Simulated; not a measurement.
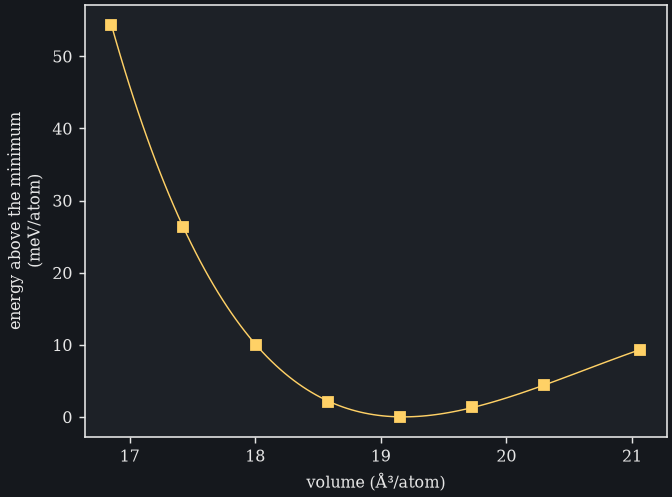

The picture above shows the energy above the minimum against volume for BiClO, space group P4/nmm (No. 129).

Starting cell:
```cif
data_structure
_symmetry_space_group_name_H-M 'P 1'
_symmetry_Int_Tables_number 1
_cell_length_a 3.8938
_cell_length_b 3.8938
_cell_length_c 7.5794
_cell_angle_alpha 90.000
_cell_angle_beta 90.000
_cell_angle_gamma 90.000
_cell_volume 114.92
loop_
_atom_site_label
_atom_site_type_symbol
_atom_site_fract_x
_atom_site_fract_y
_atom_site_fract_z
_atom_site_occupancy
Bi1 Bi 0.50000 0.00000 0.33427 1
Bi2 Bi 0.00000 0.50000 0.66573 1
Cl1 Cl 0.00000 0.50000 0.15537 1
Cl2 Cl 0.50000 0.00000 0.84463 1
O1 O 0.00000 0.00000 0.50000 1
O2 O 0.50000 0.50000 0.50000 1
```

Calculation: third-order Birch-Murnaghan fit to density functional energies at scaled volumes of the given relaxed cell, shape and atoms relaxed at each volume (as far as symmetry leaves them free); energies count from the fitted minimum; plane waves with PAW datasets, Γ-centred k mesh. Level: r2SCAN, no spin polarisation.

```
       setting     value
   wave cutoff    500 eV
        k mesh     6×6×4
   occupations  Gaussian
smearing width   0.02 eV
```

From this curve and the settings, what does the calculation give for the pressure and gap on the k mesh at the same points?

The pressure goes from 9.62 GPa at volume 16.855 Å³/atom to −1.00 GPa at 21.068 Å³/atom, not monotonically, with a low of −1.04 GPa at 20.302 Å³/atom, and changes sign near 19.15 Å³/atom. The gap on the k mesh stays open and runs from 3.185 eV at volume 16.855 Å³/atom to 3.131 eV at 21.068 Å³/atom, with its least value, 3.058 eV, at 19.153 Å³/atom.

```
volume (Å³/atom)  pressure (GPa)  gap on the k mesh (eV)
          16.855            9.62                   3.185
          17.429            6.02                   3.153
          18.004            3.27                   3.111
          18.579            1.27                   3.076
          19.153            0.00                   3.058
          19.728           -0.70                   3.063
          20.302           -1.04                   3.087
          21.068           -1.00                   3.131
```

Caveats: pressure derivative unusual.

Wall time of the runs with 6 atoms in the input, where recorded: r2SCAN fixed-volume relaxation (7 runs), 56 s to 1.8 min each; r2SCAN cell relaxation, 2.2 min. They ran on 2 threads of Intel Xeon at 2.5 GHz (Skylake/Cascade Lake). Launch command: `dft run input.yaml --threads 2 --pin off --max-ram 5120MiB --backend cpu --events-out ev --progress --plain --runs-dir out`. The times give a sense of scale, and aren't a controlled comparison. The hosts were shared with other jobs. The program was a development build.
